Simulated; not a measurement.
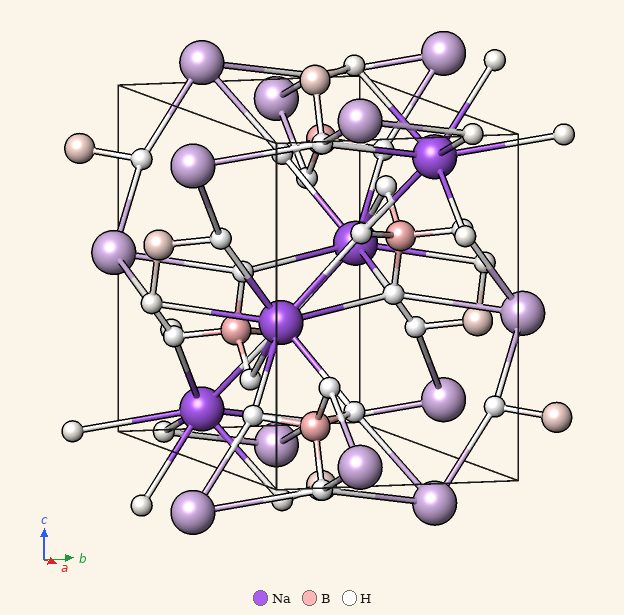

This ball-and-stick model is shown slightly off an axis. Thin lines show the conventional unit cell, with boundary atoms drawn in all their periodic places. Bonded atoms from the next cells complete the picture, in fainter colours.

Sticks join B–H up to 1.45 Å, H–Na up to 2.66 Å (cut-off distances).

The composition is NaBH$_{4}$.

Describe the environment of the B atoms.

Answer. Four H in a tetrahedral arrangement.

What does the coordination shell of Na look like?

Answer. Each Na has eight H.

What do the bonds build: molecules, chains, layers or a framework?

Answer. The bonds build a three-dimensional framework.

The initial geometry was a structure listed in the Materials Project. Earlier steps of the study may have refined or changed the cell and positions. It went into a calculation with the program.

The run behind this (24 atoms in its input) took 35 s (wall time) on one thread of Arm Neoverse V1. The host was shared, and the program was a development build.
